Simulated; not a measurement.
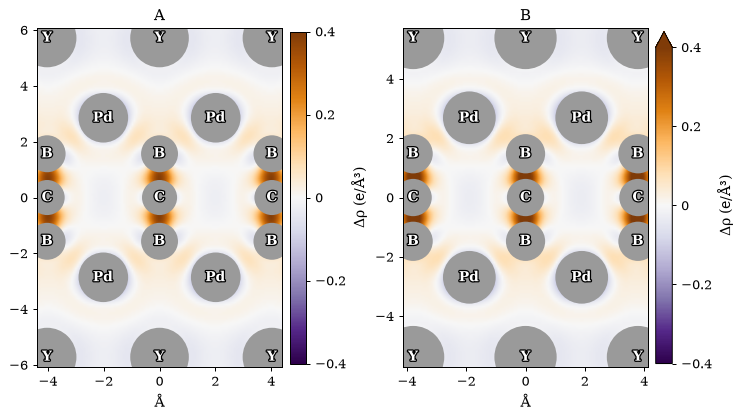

YB₂Pd₂C: deformation density on the (100) plane of the conventional cell at two volumes, with the same fractional coordinates and one colour scale. Grey discs cover the cores.

Space group I4/mmm. The cell comes from a database of computed structures, not from a measurement.

These are results of an electronic-structure code, DFT PBE, scalar-relativistic, plane waves, PAW, not measurements.

Which panel is the larger cell, by how much, and what changes?

A is the larger cell: A has 120 % of the volume of B. From B to A, B–Pd goes from 2.25 to 2.39 Å, and Δρ at its midpoint from +0.061 to +0.058 e/Å³. The pressure is −1 GPa in B and −22 GPa in A. Bader charges in B: Y +1.82, B +0.74, Pd −0.41 and C −2.47 e; in A: Y +1.88, B +0.59, Pd −0.35 and C −2.35 e. The rearranged charge is 0.25 e an atom in B and 0.26 e in A. The scaled cell isn't relaxed: forces reach 1.2 eV/Å.

Timing: of two timed runs behind this (inputs of 6 atoms), the shorter took 56 s of wall time and the longer 59 s, on 2 threads of Arm Neoverse N1. The hosts were shared, and the program was a development build.
